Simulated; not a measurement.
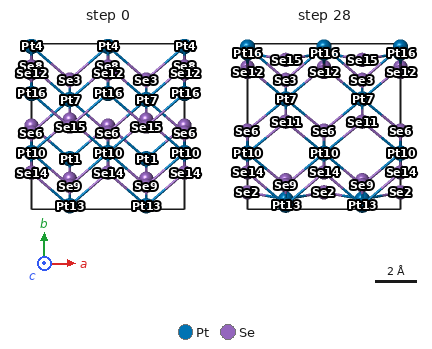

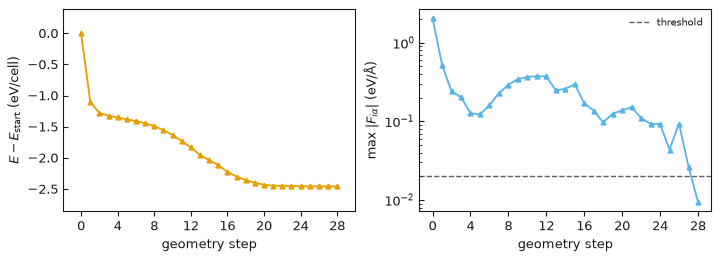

First and last geometry of a relaxation of a slab of composition Pt3Se5 (cut from the P-3m1 phase), with the history of the run. The picture is a ball-and-stick view of the 2 × 1 repeat of the cell, outlined in the plane, without the vacuum (origin shifted), seen along the c axis.

Case: (0 1 2) slab, atoms relaxed. The slab is the (0 1 2) face of PtSe2.

Computed with an electronic-structure code, DFT PBEsol, scalar-relativistic, plane waves, PAW. Settings: plane-wave cutoff 420 eV; k-point mesh 9 × 5 × 1; occupations gaussian; smearing width 0.1 eV; no spin polarisation; dipole correction; atoms relaxed in a fixed cell; force threshold 0.02 eV/Å; at most 60 steps.

> What do the curves and the structures tell?

It converged. The largest moves relative to the structure's centre, 3.69 Å, are those of Se atoms. Largest moves by element: Se 3.69 Å, Pt 1.99 Å. The lattice vectors keep their values. Some distances before and after: Se–Se 3.183 → 6.559 Å, Se–Se 3.183 → 5.674 Å, Pt–Se 4.524 → 2.768 Å, Se–Se 3.183 → 2.838 Å. New near contacts form, among them: Pt–Se (4.52 → 2.77 Å). Among the angles between lasting bonds that change: Pt–Se–Pt 96.8° → 68.1°, Se–Pt–Se 96.8° → 119.5°, Pt–Se–Pt 96.8° → 105.7°. Over 28 geometry steps the energy falls by 2.460 eV per cell of the calculation. Largest force component: 2.1 eV/Å at the start, 0.0095 eV/Å at the end.

Run time: the PBEsol relaxation behind this (16 atoms in its input) needed 81 min (wall time) on 2 threads of Intel Xeon at 2.5 GHz (Skylake/Cascade Lake), with a peak memory of 2.5 GiB. Command: `dft run input.yaml --threads 2 --pin off --max-ram 5120MiB --backend cpu --events-out ev --progress --plain --runs-dir out`. The host was shared with other jobs. The program was a development build.
